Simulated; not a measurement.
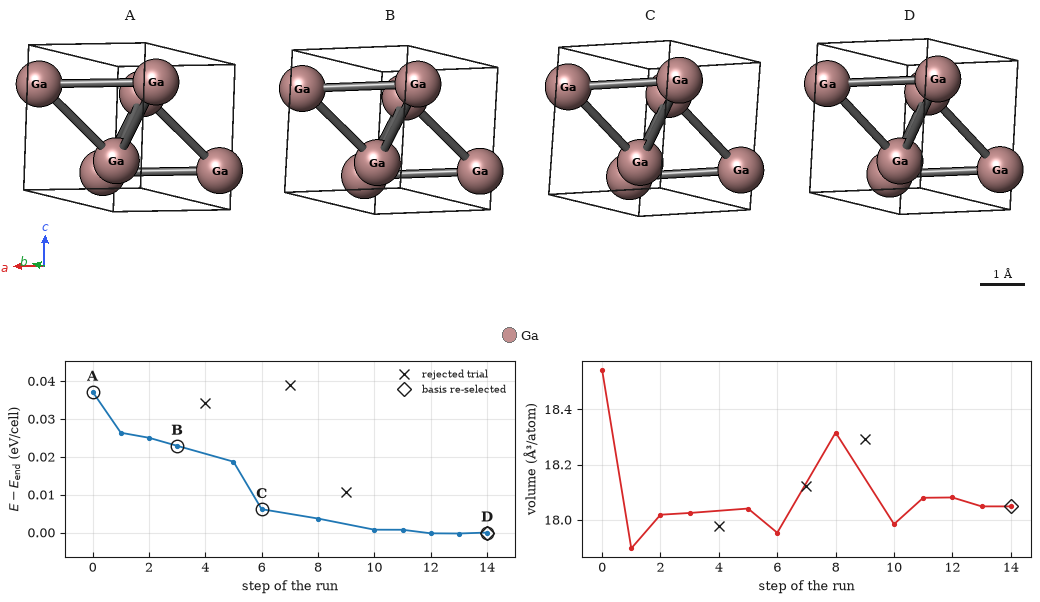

Frames of a relaxation of a crystal of Ga (set up in C2/c), marked on the history of the run. Style: ball-and-stick. Shown: the conventional cell (2 times the calculation's cell), from a free direction. Lengths and directions refer to the drawn axes.

The run lets cell and atoms move.

These are results of an electronic-structure code, Kohn-Sham DFT of a periodic cell, PBEsol, spin-orbit coupling, built-in PAW, not measurements.

The input:
```yaml
crystal:
  lattice:
    - [1.383, -4.0265, 0.0]
    - [1.383, 4.0265, 0.0]
    - [-0.1174474948, 0.0, 3.3299294416]
  atoms:
    - { symbol: Ga, position: [0.131, 0.869, 0.75] }
    - { symbol: Ga, position: [0.869, 0.131, 0.25] }
hamiltonian:
  xc: pbesol
  pseudopotentials: { kind: paw_fr }
magnetization:
  noncollinear: true
  spin_orbit: true
kpoints:
  mp_grid: { grid: [7, 7, 6] }
scf:
  occupations: { method: fermi_dirac, width: 0.05 }
output:
  forces: true
  stress: true
  eigenvalues: true
relax:
  f_tol: 0.01
  max_steps: 40
  cell: { stress_tol: 0.05 }
```

Command:
```bash
dft run input.yaml --threads 2 --pin off --max-ram 5632MiB --backend cpu --events-out ev --progress --plain --runs-dir out
```

### Describe the path.

The energy falls by 37.2 meV per cell of the calculation in 10 accepted moves (14 points after the start). Largest force component: 0.14 eV/Å at the start, 0.0016 eV/Å at the end. Pressure: −1.53 GPa at the start and 0.01 GPa at the end. The line search rejected the trial steps at points 4, 7, 9 of the run, counted from 0. The SCF was repeated once at an unchanged geometry on a basis and grid sized afresh for the cell, which shifted the energy by 0.2 meV per cell of the calculation at most. The largest moves relative to the cell, 0.005 Å, are those of Ga atoms. The volume changes by −2.7 %, with a 2.766 → 2.615 Å (−5.4 %), b 8.053 → 8.089 Å (+0.4 %), c 3.332 → 3.423 Å (+2.7 %), β 92.0° → 94.5°. Some distances before and after: Ga–Ga 2.766 → 2.615 Å, Ga–Ga 2.688 → 2.732 Å, Ga–Ga 2.863 → 2.821 Å, Ga–Ga 2.920 → 2.943 Å. The space group stays C2/c (No. 15). At step 7 the optimiser overshot: the energy rose above the start, and later steps came back. The run took 2.3 min on 2 threads of Arm Neoverse V2 (shared host), peak memory 0.53 GiB. Energy changes below include the shifts from bases selected anew. From step 0 to 3: volume −2.8 %, energy −14.3 meV per cell of the calculation. From step 3 to 6: Ga atoms move most (0.02 Å), volume −0.4 %, energy −16.7 meV per cell of the calculation. From step 6 to 14: volume +0.5 %, energy −6.2 meV per cell of the calculation.

```csv
step,"E − E(0), meV/atom","largest force component, eV/Å","pressure, GPa","volume, Å³/atom",note
0,0.00,0.1415,-1.53,18.543,
1,-5.40,0.0223,0.47,17.897,
2,-6.07,0.0020,0.01,18.018,
3,-7.13,0.0289,-0.18,18.025,
4,-1.50,0.0749,0.24,17.978,rejected
5,-9.22,0.0279,-0.23,18.041,
6,-15.49,0.0745,0.33,17.953,
7,0.96,0.1805,0.99,18.123,rejected
8,-16.73,0.1071,-0.82,18.316,
9,-13.25,0.1523,-0.24,18.292,rejected
10,-18.20,0.0393,0.22,17.984,
11,-18.21,0.0108,-0.09,18.080,
12,-18.68,0.0024,-0.08,18.081,
13,-18.70,0.0017,0.01,18.049,
14,-18.58,0.0016,0.01,18.049,"same geometry, new basis"
```
